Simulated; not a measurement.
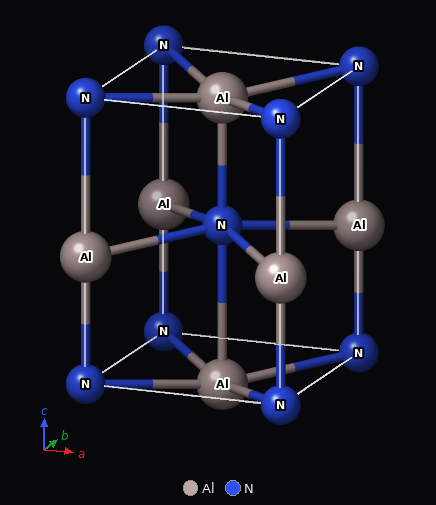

Ball-and-stick drawing of the structure, looking slightly off an axis. Thin lines show the conventional unit cell, with boundary atoms drawn in all their periodic places.

AlN, space group I4mm (No. 107), a = 2.88 Å, b = 2.88 Å, c = 4.07 Å, α = 90.00°, β = 90.00°, γ = 90.00°.

The calculation used an electronic-structure code, DFT PBE, scalar-relativistic, plane waves, PAW, with a kinetic-energy cutoff of 420 eV, k-points about 0.27 Å⁻¹ apart, Gaussian smearing of 0.05 eV, no spin polarisation.

### Metal or not?

An insulator at this level, with a gap of 4.31 eV on the k-mesh (the true edges may lie between mesh points, so the gap can be somewhat smaller).

### Which way would the volume go on relaxing?

The computed pressure is 8.6 GPa (compressed: it would expand). The stress isn't hydrostatic: its largest component is 28.6 GPa in size.

Its origin is a structure listed in the Materials Project. The cell was then strained or its atoms displaced on purpose. The program was used for an electronic-structure calculation on it.

At this level of theory the run's own cell isn't at rest (compressed, at 9 GPa and forces up to 2.2 eV/Å), so its distances can differ from those at equilibrium, the more so the softer the solid.

Time and hardware: a run of the PBE single point behind this (2 atoms in its input) needed 1.3 s of wall time on one thread of AMD EPYC 7R13 (Zen 3), with a peak memory of 0.31 GiB. Command: `dft run input.yaml --threads 1 --pin off --max-ram 2560MiB --backend cpu --events-out ev --progress --plain --runs-dir out`. The host was shared, so the time is rough. The program was a development build.
